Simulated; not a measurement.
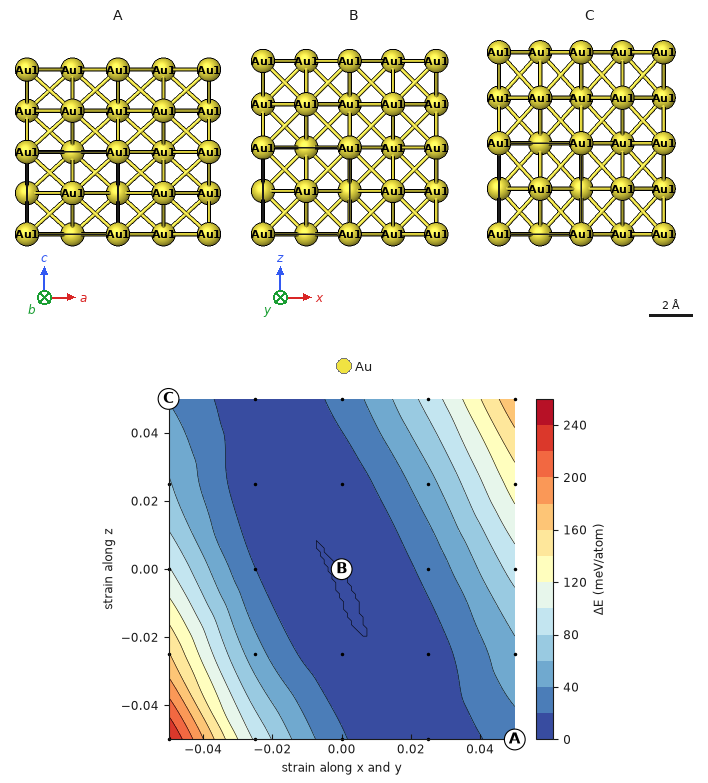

Solid Au (Fm-3m): the cell is strained equally along x and y and separately along z, with the atoms kept at their fractional coordinates. x, y and z are the Cartesian axes of the input. The map is interpolated between the computed points (dots). The lettered frames are marked on it. A ball-and-stick model of the conventional cell (4 times the calculation's cell), repeated 2 × 1 × 2 with one cell outlined, seen along the b axis. Lengths and directions refer to the drawn axes.

Method: DFT PBEsol, scalar-relativistic, plane waves, PAW. (plane-wave cutoff 420 eV; k-point mesh 20 × 20 × 20; occupations gaussian; smearing width 0.15 eV; no spin polarisation). Energies (free energies at the smearing named) are counted from the cell as listed in its source, which wasn't relaxed.

What does the map show?

In pairs of (strain along x and y; strain along z): the lowest computed point lies at (0.000, 0.000) (0.0 meV/atom), the highest at (−0.050, −0.050) (244.7 meV/atom). The valley is tilted: raising the in-plane strain is made harder by raising the strain along z (cross term 0.87 of the geometric mean of the two curvatures). Over the ranges scanned the energy rises more along the first axis, the in-plane strain. The pressure runs from −17.0 GPa at (0.050, 0.050) to 39.4 GPa at (−0.050, −0.050). The frames lie at A (0.050, −0.050): 30.0 meV/atom, B (0.000, 0.000): 0.0 meV/atom, C (−0.050, 0.050): 39.0 meV/atom.

Run times: 25 of the runs behind this (PBEsol single point) took 2.3 to 30 s of wall time each (median 17 s), on one thread of Intel Xeon Platinum 8488C (Sapphire Rapids) or Intel Xeon at 2.5 GHz (Skylake/Cascade Lake). Launch command: `dft run input.yaml --threads 1 --pin off --max-ram 2560MiB --backend cpu --events-out ev --progress --plain --runs-dir out`. The hosts were shared, and the program was a development build.
